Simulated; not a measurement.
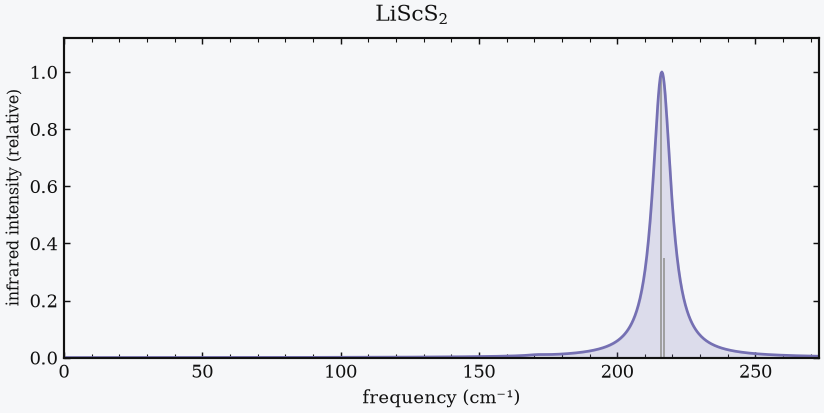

Plotted: infrared spectrum of the zone-centre phonons for LiScS₂, space group R-3m (No. 166). Lines are broadened by Lorentzians of 8 cm⁻¹ full width; the spectrum is scaled to its strongest line. These are zero-field (TO) frequencies; inactive modes don't show.

The given structure:
```
Li Sc S
1.0
     1.84716    1.06646    6.08740
    -1.84716    1.06646    6.08740
     0.00000   -2.13291    6.08740
Li Sc S
1 1 2
Direct
  0.00000 0.00000 0.00000
  0.50000 0.50000 0.50000
  0.75323 0.75323 0.75323
  0.24677 0.24677 0.24677
```

Method: infrared-active and silent optical phonons at the zone centre of an insulator with atoms at rest in the given cell, intensity summed over the level, zero macroscopic field, imaginary frequencies are negative; PAW. Level: PBE, no spin polarisation.

wave cutoff 420 eV; k mesh 9×9×9; occupations fixed; pressure 0 GPa.

**Which are the strongest infrared lines?**

The strongest infrared line is at 215.9 cm⁻¹, followed by 216.9 (35 % of it).

Keep in mind: odd k mesh can miss points on the zone edge.

The PBE phonon run behind this took 3.9 min (wall time) on one thread (processor not recorded). The program was a development build.
